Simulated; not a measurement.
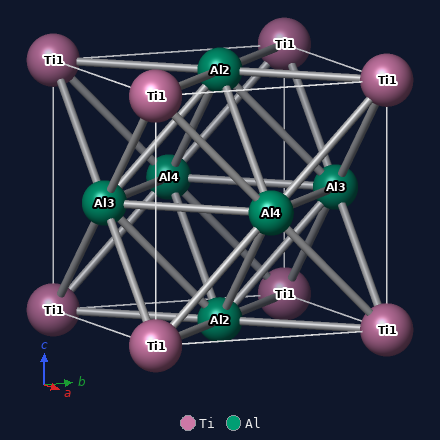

The system is TiAl₃ (Pm-3m, No. 221; 4 atoms in the cell); the picture shows the reference structure. 
- The cell is strained homogeneously, by one strain along x and y and another along z, with fractional coordinates fixed (x, y and z along the cube axes).
- Coordinates scanned: (1) strain along x and y; (2) strain along z.
- The scan uses a 5 × 5 grid.
- Points are written as (first, second).
- Energies: meV/atom, counted from the lowest grid point.
- Theory: DFT PBEsol, scalar-relativistic, plane waves, PAW. Settings: cutoff 420 eV, k-mesh 12×12×12, gaussian smearing 0.15 eV, no spin polarisation.

Its coordinates:

```
CELL_PARAMETERS angstrom
3.94834 0.00000 0.00000
0.00000 3.94834 0.00000
0.00000 0.00000 3.94834
ATOMIC_POSITIONS crystal
Ti 0.00000 0.00000 0.00000
Al 0.50000 0.50000 0.00000
Al 0.50000 0.00000 0.50000
Al 0.00000 0.50000 0.50000
```

Range: strain along x and y from −3.0 to 3.0 %; strain along z from −3.0 to 3.0 %.

Predict the map.

The lowest grid point is at (0.0 %, 0.0 %). No other kind of well shows on this grid. The highest grid point, (−3.0 %, −3.0 %), lies 48.0 meV/atom above the lowest. Round the minimum the valley is somewhat tilted: raising strain along x and y shifts the best value of strain along z downwards (coupling k₁₂/√(k₁₁k₂₂) about 0.4).

```
strain along z ↓, strain along x and y →  −3.0  −1.5  0.0   1.5   3.0
                                     3.0  20.7   8.0  7.8  18.7  39.4
                                     1.5  20.8   5.0  2.0  10.2  28.4
                                     0.0  25.1   6.1  0.0   5.4  20.9
                                    −1.5  34.0  11.5  2.2   4.6  17.3
                                    −3.0  48.0  21.8  9.0   8.2  17.9
```

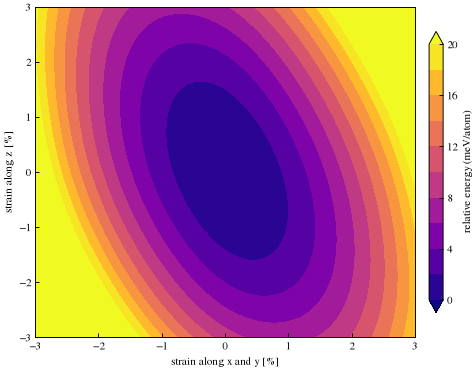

Drawn: filled contours, one colour for all values above the top of the scale. Between grid points the surface is interpolated.
